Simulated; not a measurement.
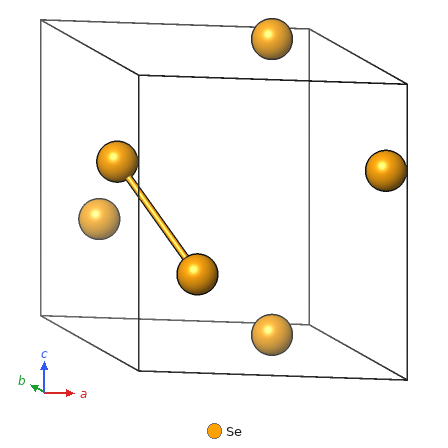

System: Se, space group P3_121 (No. 152). The picture shows the cell.

Input of the run:
```
crystal:
  lattice:
    - [4.5257156281, 0.0, 0.0]
    - [-2.2628578141, 3.9193847043, 0.0]
    - [0.0, 0.0, 5.0436524507]
  atoms:
    - { symbol: Se, position: [0.2185979024, 0.0, 0.3333333333] }
    - { symbol: Se, position: [0.0, 0.2185979024, 0.6666666667] }
    - { symbol: Se, position: [0.7814020976, 0.7814020976, 0.0] }
basis:
  ecutwfc: 420
kpoints:
  mp_grid: { grid: [6, 6, 6] }
hamiltonian:
  xc: pbe
scf:
  occupations: { method: fixed }
output:
  forces: true
  stress: true
  eigenvalues: true
  polarization: {}
elastic:
  mode: relaxed_ion
  stencil: two_point
```

Run as:
```bash
dft run input.yaml --threads 1 --pin off --max-ram 3072MiB --backend cpu --events-out ev --progress --plain --runs-dir out
```

Calculation: proper piezoelectric stress tensor of an insulator from Berry phases at small strains, Voigt columns xx yy zz yz xz xy, Cartesian axes of the cell vectors; plane waves with PAW datasets, Γ-centred k mesh. Level: PBE, no spin polarisation.

- wave cutoff: 420 eV
- k mesh: 6×6×6
- occupations: fixed
- pressure: 0 GPa
- ions: relaxed
- strain amplitude: 0.002

Describe the result: the piezoelectric tensor e in Voigt notation.

The largest components, equal in size at 0.429 C/m², are e11, e12 and e26. Three components exceed 1 % of the largest: e11 = −0.429, e12 = 0.429, e26 = 0.429 C/m².

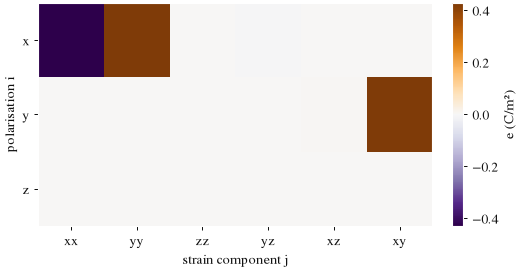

Note: weakly bound, no dispersion correction.

The PBE elastic-constant run behind this (3 atoms in its input) needed 13 min of wall time on one thread of Intel Xeon at 2.5 GHz (Skylake/Cascade Lake), with a peak memory of 0.53 GiB. The host was shared, and the program was a development build.
